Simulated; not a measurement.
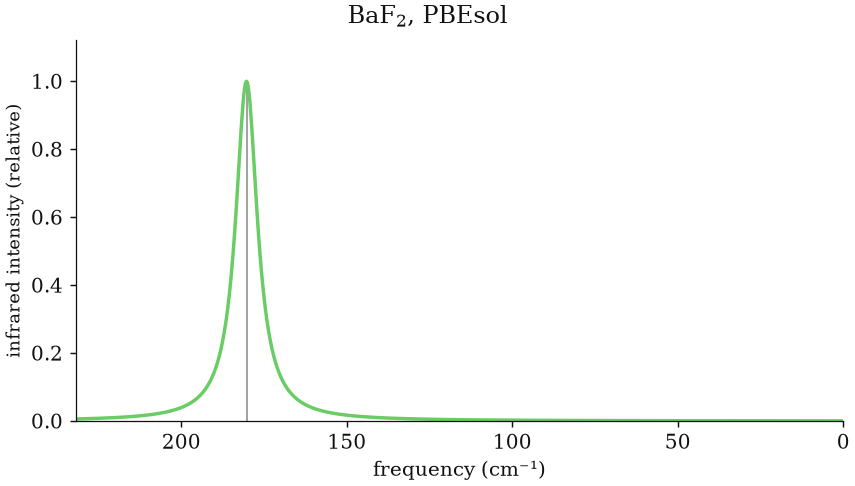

Figure. Infrared spectrum of the zone-centre phonons for BaF₂, space group Fm-3m (No. 225). Lines are broadened by Lorentzians of 8 cm⁻¹ full width; the spectrum is scaled to its strongest line. These are zero-field (TO) frequencies; inactive modes don't show.

The strongest infrared line is at 180.3 cm⁻¹, the only infrared-active level.

Computed with an electronic-structure code: infrared-active and silent optical phonons at the zone centre of an insulator with atoms at rest in the given cell, intensity summed over the level, zero macroscopic field, imaginary frequencies are negative; PAW. Level: PBEsol, no spin polarisation.

- wave cutoff: 420 eV
- k mesh: 6×6×6
- occupations: fixed
- pressure: 0 GPa

Structure:
```xyz
3
Lattice="0.0000 3.0687 3.0687 3.0687 0.0000 3.0687 3.0687 3.0687 0.0000" Properties=species:S:1:pos:R:3 pbc="T T T"
Ba    0.0000    0.0000    0.0000
F     1.5344    1.5344    1.5344
F     4.6031    4.6031    4.6031
```

The PBEsol phonon run behind this took 21 s of wall time on one thread of Arm Neoverse V1, with a peak memory of 0.48 GiB. Launch command: `dft run input.yaml --threads 1 --pin off --max-ram 4096MiB --backend cpu --events-out ev --progress --plain --runs-dir out`. The host was shared, and the program was a development build.
